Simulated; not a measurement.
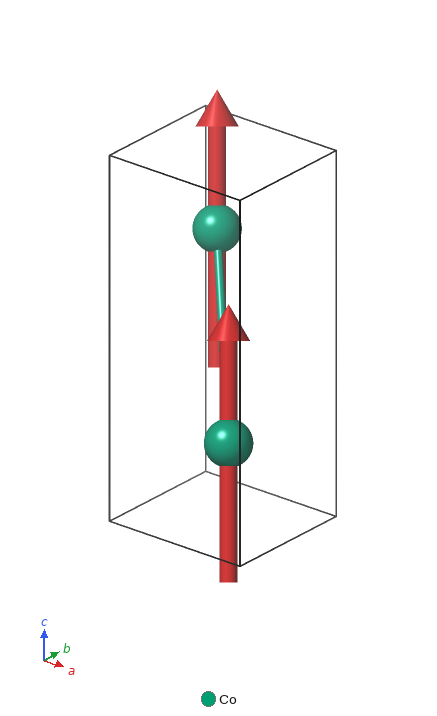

Ball-and-stick representation of a periodic structure, projected slightly off an axis. The simulation cell is outlined; an atom on or near a face, edge or corner is repeated at each equivalent position. Arrows are the site magnetic moments above 0.25 μB; longer means larger, and red and blue are up and down (without spin-orbit coupling the axis itself is arbitrary).

This is the state reached for Co. The calculation used DFT PBEsol, scalar-relativistic, plane waves, PAW, with a 420 eV plane-wave basis, 30×30×16 k-points, Gaussian smearing of 0.15 eV, collinear spins.

**Characterise the magnetic order.**

Ferromagnetic (within this cell). Site moments: 2 Co +1.6 μB. The net spin moment of the whole cell is 3.1 μB.

Origin of the cell: a structure listed in the Materials Project. The cell was then strained or its atoms displaced on purpose. It was the input of a calculation with the program.

At this level of theory the run's own cell isn't at rest (compressed, at 14 GPa), so its distances can differ from those at equilibrium, the more so the softer the solid, and its magnetic state may change on relaxation.

The PBEsol single point behind this (2 atoms in its input) took 20 s on 2 threads of Intel Xeon 6975P-C (Granite Rapids), with a peak memory of 0.84 GiB. The command was `dft run input.yaml --threads 2 --pin off --max-ram 5120MiB --backend cpu --events-out ev --progress --plain --runs-dir out`. The host was shared, and the program was a development build.
